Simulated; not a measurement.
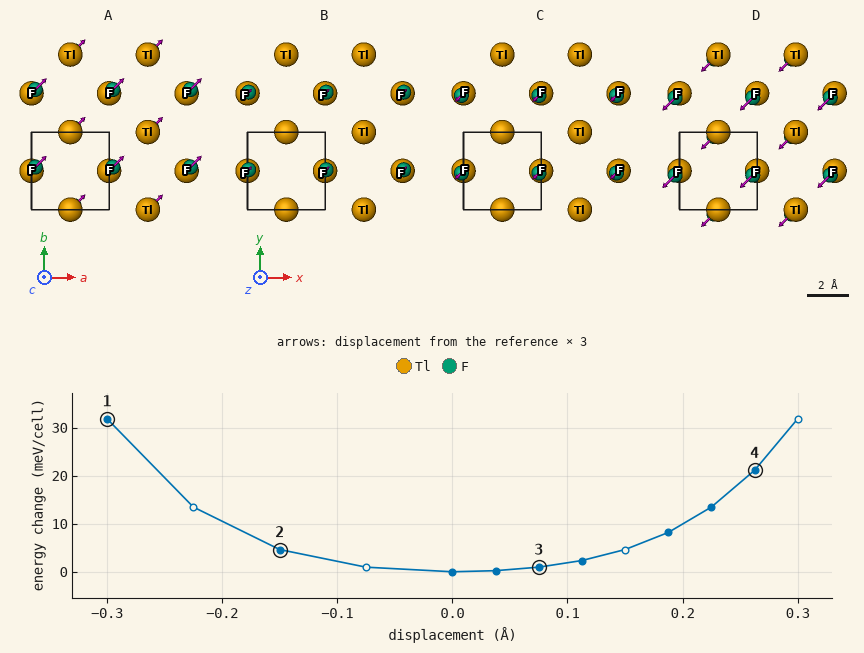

A crystal of TlF (P4/nmm): the whole F sublattice is shifted rigidly, along Cartesian [1 1 0], all else fixed. The frames are shuffled; the numbered points of the plot belong to them. Hollow markers are points alike by symmetry, not computed again. Style: ball-and-stick. Shown: the cell of the calculation, repeated 2 × 2 × 1 with one cell outlined, along the c axis. Purple arrows: displacements from the reference.

Computed with DFT r2SCAN, scalar-relativistic, plane waves, PAW. (plane-wave cutoff 500 eV; k-point mesh 6 × 6 × 4; occupations gaussian; smearing width 0.05 eV; no spin polarisation). Energies (free energies at the smearing named) are counted from the cell as listed in its source, which wasn't relaxed.

Q: Which frame belongs to which numbered point?

A: Point 1 is frame D (the displacement −0.30 Å, 31.8 meV/cell); 2 is frame C (the displacement −0.15 Å, 4.6 meV/cell); 3 is frame B (the displacement 0.075 Å, 1.0 meV/cell); 4 is frame A (the displacement 0.2625 Å, 21.1 meV/cell). The lowest computed point lies at the displacement 0.00 Å (0.0 meV/cell). The curvature at zero is about 0.34 eV/Å² per cell. The well is symmetric. The distortion takes the space group from P4/nmm to Aem2.

Limits of the set-up: layers or molecules are held without a dispersion correction, so any spacing between them is unreliable.

Cost: 9 of the runs behind this (r2SCAN single point; inputs of 4 atoms) took 12 to 22 s of wall time each (median 18 s), on one thread of Arm Neoverse V1. Launch command: `dft run input.yaml --threads 1 --pin off --max-ram 2560MiB --backend cpu --events-out ev --progress --plain --runs-dir out`. The hosts were shared, so the times are rough. The program was a development build.
